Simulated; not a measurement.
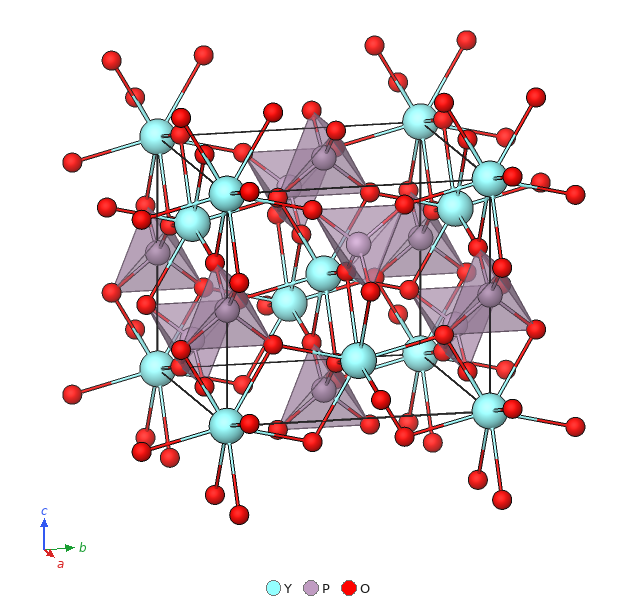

The figure gives a polyhedral picture of the atoms, viewed slightly off an axis. One conventional unit cell is framed, with atoms on its boundary repeated. A few atoms beyond the faces are included. Cell: a = 6.85 Å, b = 6.85 Å, c = 5.99 Å, α = 90.00°, β = 90.00°, γ = 90.00°.

This is a structure as deposited in the Crystallography Open Database, scaled to 98.5 % of the listed volume, not relaxed. It went into a calculation with the program.

What can be read from this drawing?

Answer. The stoichiometry is YPO₄. The structure has I4_1/amd (No. 141) symmetry and a body-centred tetragonal lattice. With Z = 4, the cell contains 4 Y, 4 P, 16 O. The polyhedra are PO4 tetrahedra; they share no atoms with one another. The coordination shell of Y holds eight O at about 2.3 to 2.4 Å. Each P has four O in a distorted tetrahedral arrangement at about 1.5 Å. O is surrounded by two Y and one P (about 2.3 to 2.4 Å to Y, 1.5 Å to P). The bonds build a three-dimensional framework.

Level of theory and settings: DFT, PAW plane waves, PBE, a 420 eV plane-wave basis, k-points about 0.23 Å⁻¹ apart, Fermi-Dirac smearing of 0.1 eV, no spin polarisation.

What is the electronic character?

Answer. An insulator at this level, with a gap of 6.09 eV on the k-mesh.

List the Bader charges.

Answer. Y +2.28 e; P +3.79 e; O -1.52 e.

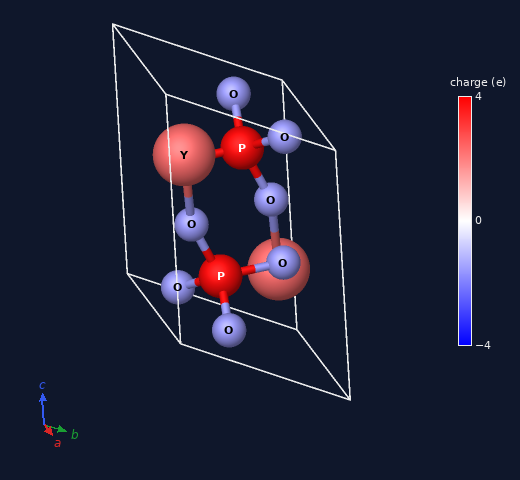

The atoms coloured by those charges. The run's cell of 12 atoms is drawn, so axes and origin can differ from the first picture.

Does the calculation find this structure at rest?

Answer. No. The largest force is 0.62 eV/Å, on O. The pressure is 9.0 GPa, so the cell would expand.

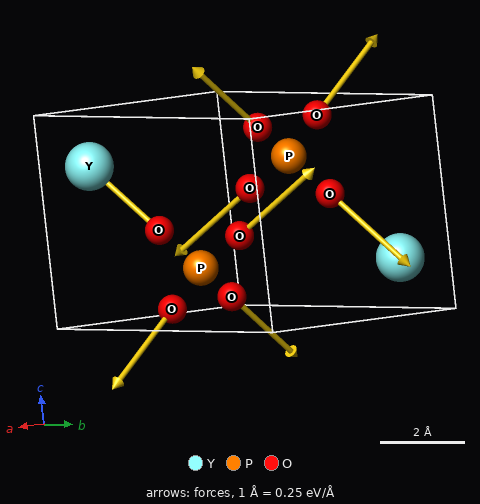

The forces as arrows. The run's cell of 12 atoms is drawn, so axes and origin can differ from the first picture.

Time and hardware: the run behind this (12 atoms in its input) needed 2 min (wall time) on one thread of Arm Neoverse V1, with a peak memory of 0.57 GiB. Launch command: `dft run input.yaml --threads 1 --pin off --max-ram 2560MiB --backend cpu --events-out ev --progress --plain --runs-dir out`. The host was shared, so the time is rough. The program was a development build.
